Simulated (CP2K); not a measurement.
# LuP: 6 runs along one coordinate

System: LuP (Fm-3m, 2 atoms in the cell).
Method: Kohn-Sham DFT of a periodic cell, PBE, GTH-PBE with UZH-DZVP basis, no spin polarisation (CP2K 2026.2).

The 6 runs differ only in the geometry, by an even scaling of the cell at fixed fractional positions. The structure derives from a Materials Project entry.

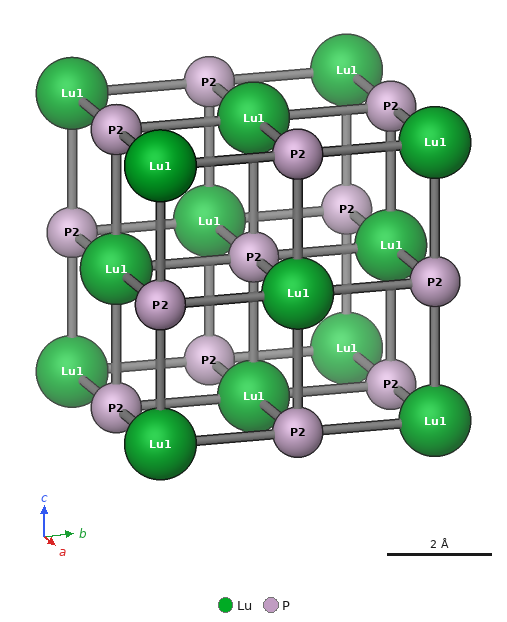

Figure 1. The structure of run 4 (ball-and-stick view of the cell 4 times as large as that of the calculation, set on its symmetry axes, seen slightly off an axis; atoms are numbered from 1 in the order of the input).

## Input of run 4
```
&GLOBAL
  PROJECT lup_eos
  RUN_TYPE ENERGY_FORCE
  PRINT_LEVEL LOW
&END GLOBAL
&FORCE_EVAL
  METHOD QS
  STRESS_TENSOR ANALYTICAL
  &DFT
    BASIS_SET_FILE_NAME BASIS_MOLOPT_UCL
    BASIS_SET_FILE_NAME BASIS_MOLOPT_UZH
    POTENTIAL_FILE_NAME GTH_POTENTIALS
    WFN_RESTART_FILE_NAME previous-RESTART.kp
    &MGRID
      CUTOFF 450
      REL_CUTOFF 60
      NGRIDS 5
    &END MGRID
    &QS
      METHOD GPW
      EPS_DEFAULT 1.0E-10
    &END QS
    &KPOINTS
      SCHEME MONKHORST-PACK 8 8 8
      GAMMA_CENTERED T
      SYMMETRY T
      SYMMETRY_BACKEND SPGLIB
    &END KPOINTS
    &SCF
      SCF_GUESS RESTART
      EPS_SCF 1.0E-6
      MAX_SCF 100
      ADDED_MOS 10
      CHOLESKY OFF
      EPS_EIGVAL 1.0E-7
      &DIAGONALIZATION ON
        ALGORITHM STANDARD
      &END DIAGONALIZATION
      &MIXING ON
        METHOD BROYDEN_MIXING
        ALPHA 0.4
        BETA 1.5
        NBUFFER 8
      &END MIXING
      &SMEAR ON
        METHOD FERMI_DIRAC
        ELECTRONIC_TEMPERATURE [K] 580.226
      &END SMEAR
    &END SCF
    &XC
      &XC_FUNCTIONAL
        &GGA_X_PBE
        &END GGA_X_PBE
        &GGA_C_PBE
        &END GGA_C_PBE
      &END XC_FUNCTIONAL
    &END XC
    &PRINT
      &KPOINTS ON
      &END KPOINTS
      &MULLIKEN ON
      &END MULLIKEN
      &MO ON
        ENERGIES T
        OCCUPATION_NUMBERS T
        &EACH
          QS_SCF 0
        &END EACH
        ADD_LAST NUMERIC
      &END MO
    &END PRINT
  &END DFT
  &SUBSYS
    &CELL
      ABC 3.9317236623 3.9317236623 3.9317236623
      ALPHA_BETA_GAMMA 59.9999999995 59.9999999992 59.9999999993
      PERIODIC XYZ
    &END CELL
    &COORD
      SCALED
      Lu  0.0000000000 0.0000000000 0.0000000000
      P   0.5000000000 0.5000000000 0.5000000000
    &END COORD
    &KIND Lu
      BASIS_SET DZVP-MOLOPT-SR-GTH-q25
      POTENTIAL GTH-PBE-q25
    &END KIND
    &KIND P
      BASIS_SET DZVP-MOLOPT-PBE-GTH-q5
      POTENTIAL GTH-PBE-q5
      POTENTIAL_FILE_NAME POTENTIAL_UZH
    &END KIND
    &PRINT
      &ATOMIC_COORDINATES ON
      &END ATOMIC_COORDINATES
      &CELL ON
      &END CELL
    &END PRINT
  &END SUBSYS
  &PRINT
    &FORCES ON
    &END FORCES
    &STRESS_TENSOR ON
    &END STRESS_TENSOR
  &END PRINT
&END FORCE_EVAL
```

Command:
```bash
OMP_NUM_THREADS=4 cp2k.psmp -i lup_eos.inp -o lup_eos.out
```

Lattice vectors (Å) and fractional positions of run 4:
```
   3.931724    0.000000    0.000000
   1.965862    3.404973    0.000000
   1.965862    1.134991    3.210239
Lu  0.000000  0.000000  0.000000
P   0.500000  0.500000  0.500000
```

Run 2 has the same physical settings and fractional positions; its lattice vectors (Å) are:
```
   3.853068    0.000000    0.000000
   1.926534    3.336855    0.000000
   1.926534    1.112285    3.146017
```

## Results, with one run withheld

```tsv
run	volume per atom (Å³)	free energy per atom, from the lowest run given (meV)	pressure (GPa)
1	19.803	31.12	7.19
2	20.224	?	?
3	20.646	5.10	2.84
4	21.488	0.00	−0.78
5	21.910	4.17	−2.35
6	22.331	12.27	−3.77
```

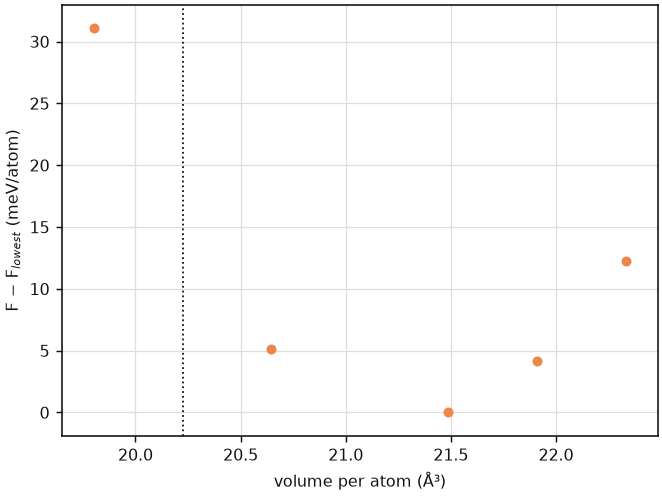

Figure 2. Free energy per atom of the runs given; the dotted line marks run 2.

Estimate the energy of run 2 from the others.

A cubic polynomial in V^(−2/3) (the Birch–Murnaghan form), fitted to the 5 runs given, misses them by under 0.01 meV per atom. With x = V^(−2/3) − 0.13054 Å⁻², it reads F = −0.37492 + 562.94 x + 7.6527e+05 x² − 9.4252e+05 x³ (meV per atom). At run 2 it gives 15.26 meV per atom, and the run itself gives 15.25. The slope of the fit gives a pressure −dF/dV of 4.91 GPa there, and the run prints 4.92 GPa. The fit has its minimum at 21.292 Å³ per atom, where V d²F/dV² gives 86.9 GPa: the bulk modulus at this level, since symmetry fixes the shape and the positions.

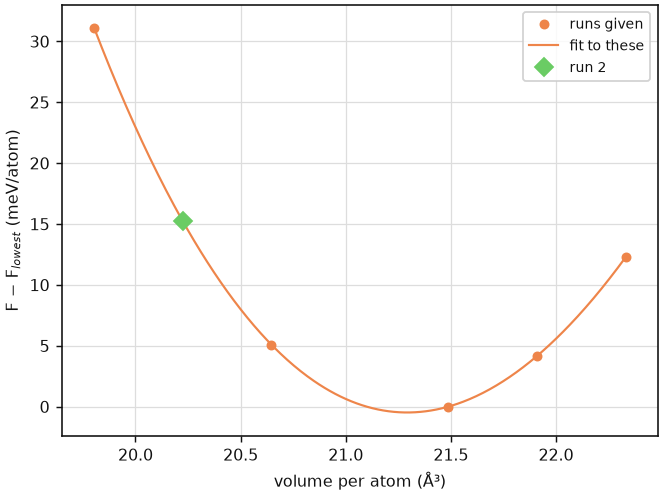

Figure 3. The fit and the withheld run.

## Some lines of the output (run 2)
```
[...]
 CELL| Volume [angstrom^3]:                                            40.448742
 CELL_REF| Volume [angstrom^3]:                                        40.448742
                        Smear method:                                FERMI_DIRAC
  Step     Update method      Time    Convergence         Total energy    Change
  Fermi energy:                                                 0.30531605657414
  Total energy:                                              -269.42287326081242
  Total energy (extrapolated to T->0):                       -269.42283559094966
 MO| E(Fermi):            0.305316 a.u.          8.308072 eV
 MO| Band gap:            0.194199 a.u.          5.284431 eV
 MO| Band gap:            0.183619 a.u.          4.996531 eV
 MO| Band gap:            0.211503 a.u.          5.755278 eV
 MO| Band gap:            0.150553 a.u.          4.096763 eV
 MO| Band gap:            0.195947 a.u.          5.331981 eV
```

Cost: 6 timed runs behind this (PBE single point; inputs of 2 atoms) took 53 to 70 s of wall time each (median 63 s), on 4 threads of Intel Xeon Platinum 8488C (Sapphire Rapids). The hosts were shared with other jobs, which can slow a run.
